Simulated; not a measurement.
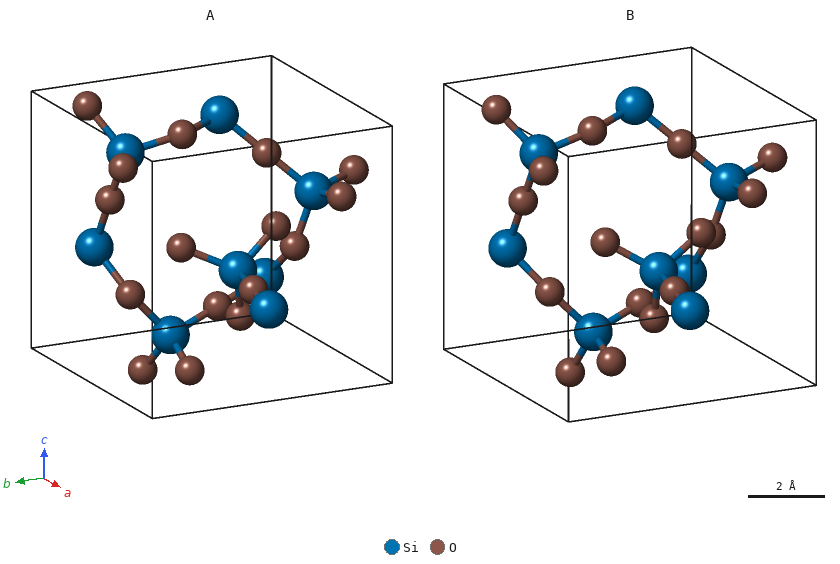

Two geometries of solid SiO₂ (set up in P2_13): one is the relaxed structure, the other was perturbed away from it. Style: ball-and-stick. Shown: the cell of the calculation, from a free direction.

Theory: DFT r2SCAN, scalar-relativistic, plane waves, PAW. Set-up: plane-wave cutoff 500 eV; k-point mesh 4 × 4 × 4; occupations gaussian; smearing width 0.02 eV; no spin polarisation.

### Which one is perturbed?

Structure B is the perturbed one. The volume is changed by +10.0 %. The atoms are relaxed in that cell. Energy change: +7.1 meV per atom. The pressure goes from 0.0 to −1.5 GPa. The volume changes by +10.0 %, with a = b = c 7.098 → 7.327 Å (+3.2 %). The largest moves relative to the cell, 0.31 Å, are those of O atoms. By element the largest moves are O 0.31 Å, Si 0.21 Å. Near-neighbour distances before and after: O–Si 1.601 → 1.607 Å. The space group stays P2_13 (No. 198).

Wall times with 24 atoms in the input: r2SCAN relaxation, 2 min; r2SCAN single point, 2.3 min. They ran on 4 threads of Intel Xeon Platinum 8259CL (Skylake/Cascade Lake). The times give a sense of scale, and aren't a controlled comparison. The hosts were shared, so the times are rough. The program was a development build.
